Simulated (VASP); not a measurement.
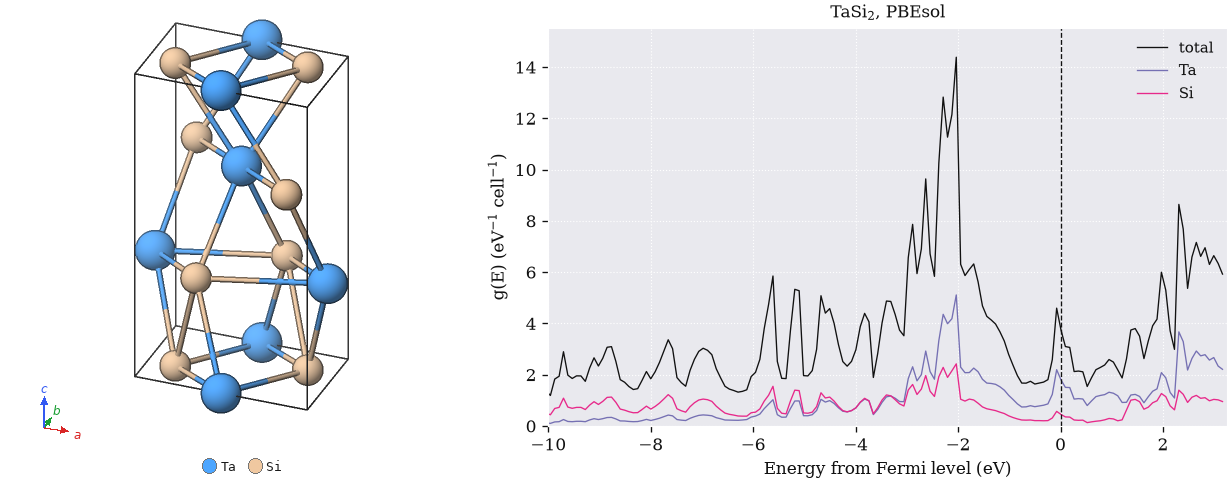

Density of states, beside the structure. Energies are counted from the Fermi level. The partial curves are projected inside the PAW spheres; the rest of the total lies in parts that aren't drawn and between the spheres.

The VASP input:

POSCAR:
```
TaSi2
1.0
    4.7839000000      0.0000000000      0.0000000000
   -2.3919500000      4.1429789292      0.0000000000
    0.0000000000      0.0000000000      6.5700000000
Ta Si
3 6
Direct
    0.0000000000      0.5000000000      0.3333333333
    0.5000000000      0.5000000000      0.6666666667
    0.5000000000      0.0000000000      0.0000000000
    0.3179400000      0.1589700000      0.3333333333
    0.1589700000      0.8410300000      0.6666666667
    0.8410300000      0.6820600000      0.0000000000
    0.6820600000      0.8410300000      0.3333333333
    0.8410300000      0.1589700000      0.6666666667
    0.1589700000      0.3179400000      0.0000000000
```

INCAR.step1:
```
SYSTEM = TaSi2
PREC = Accurate ; ENCUT = 520
EDIFF = 1E-6 ; ISMEAR = 0
SIGMA = 0.02 ; LREAL = .False.
LASPH = .True. ; NELM = 60
ALGO = Normal ; ISIF = 2
LWAVE = .False. ; LCHARG = .True.
LMAXMIX = 4 ; GGA = PS
NBANDS = 38
```

KPOINTS.step1:
```
Automatic mesh
0
Gamma
  5 5 3
  0 0 0
```

INCAR.step2:
```
SYSTEM = TaSi2
PREC = Accurate ; ENCUT = 520
EDIFF = 1E-6 ; ISMEAR = -5
SIGMA = 0.02 ; LREAL = .False.
LASPH = .True. ; NELM = 60
ALGO = Normal ; ISIF = 2
LWAVE = .False. ; LCHARG = .False.
LMAXMIX = 4 ; GGA = PS
LORBIT = 11 ; NBANDS = 38
NEDOS = 1001 ; ICHARG = 11
```

KPOINTS.step2:
```
Automatic mesh
0
Gamma
  8 8 5
  0 0 0
```

System: TaSi$_{2}$, space group P6_422, 9 atoms in the cell.

Method: PBEsol, VASP PAW PBE potentials, release 64 (Ta_pv, Si), no spin polarisation, no spin-orbit coupling, 5×5×3 k mesh in the self-consistent step, 520 eV cutoff, Gaussian smearing of 0.02 eV (VASP 6.6.1).

What is the density of states at the Fermi level?

Answer. It is a metal. The density of states is about 3.8 per eV and cell at the Fermi level (mean within 0.1 eV) and changes fast nearby: within 0.3 eV it runs from 1.7 to 4.6 per eV and cell.

What carries the states at the Fermi level?

Answer. By projected weight, the states within 0.3 eV of the Fermi level are Ta (80 %) and Si (20 %).

Where is the tallest peak in the window, and which states make it?

Answer. The tallest peak in the window is at −2.0 eV; by projected weight it is Ta (68 %) and Si (32 %).

The density of states was taken on a 8×8×5 mesh with the tetrahedron method. The PAW data sets were made with another functional. Spin-orbit coupling is left out, which matters for Ta. The k mesh is thin for a metal, so its Fermi level is uncertain by some hundredths of an eV.

Timing: the VASP run behind this (9 atoms in its input) took 1.9 min of wall time on one MPI rank of Intel Xeon Platinum 8259CL (Skylake/Cascade Lake). The command was `mpirun -np 1 vasp_std > vasp.out`. The host was shared, so the time is rough.
